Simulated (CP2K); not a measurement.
System: zincblende AlAs, space group F-43m (No. 216), 2 atoms in the primitive cell. The cell is scaled uniformly. CP2K; r2SCAN+rVV10, POTENTIAL_UZH As GTH-SCAN-q5, Al GTH-SCAN-q3; TZVP-MOLOPT-SCAN-GTH basis, no spin polarisation, no spin-orbit coupling, 8×8×8 k mesh, Fermi-Dirac smearing of 0.026 eV.

At a = 5.661 Å the lowest conduction levels at the points plotted lie 1.77 eV (X), 2.52 eV (L), 2.51 eV (Γ) and 2.61 eV (K) above the valence top at Γ.

Q: How does each level move from a = 5.545 Å to a = 5.772 Å?

A: X rises by 0.17 eV, L falls by 0.50 eV, Γ falls by 1.06 eV and K stays within 0.03 eV. Straight lines against ln V have slopes of +1.5 eV at X, −4.2 eV at L, −8.8 eV at Γ and +0.3 eV at K. The lowest is the one at X, over the whole range, so among these points the gap stays indirect.

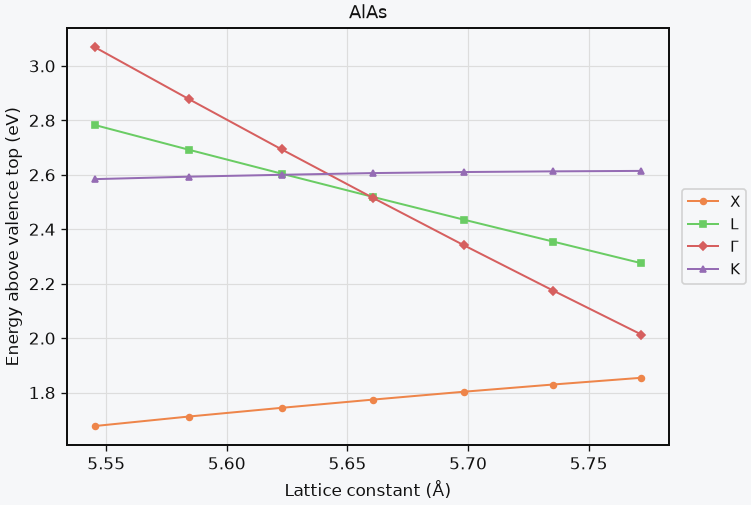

Lowest conduction level at each named k point, counted from the valence-band top at Γ.

| cell | X (eV) | L (eV) | Γ (eV) | K (eV) |
| --- | --- | --- | --- | --- |
| a = 5.545 Å | 1.68 | 2.78 | 3.07 | 2.58 |
| a = 5.584 Å | 1.71 | 2.69 | 2.88 | 2.59 |
| a = 5.623 Å | 1.74 | 2.60 | 2.69 | 2.60 |
| a = 5.661 Å | 1.77 | 2.52 | 2.51 | 2.61 |
| a = 5.698 Å | 1.80 | 2.44 | 2.34 | 2.61 |
| a = 5.735 Å | 1.83 | 2.35 | 2.17 | 2.61 |
| a = 5.772 Å | 1.85 | 2.28 | 2.01 | 2.61 |

The basis of atomic orbitals isn't converged, which shifts gaps and empty levels. Spin-orbit coupling is left out, which matters for As. LDA, GGA and most meta-GGA functionals understate gaps.

Time and hardware: 7 timed runs behind this (inputs of 2 atoms) needed 24 to 34 s of wall time each (median 26 s), on 2 threads of Intel Xeon Platinum 8559C (Emerald Rapids). Launch command: `OMP_NUM_THREADS=2 cp2k.psmp -i alas_eos.inp -o alas_eos.out`. The hosts were shared, so the times are rough.
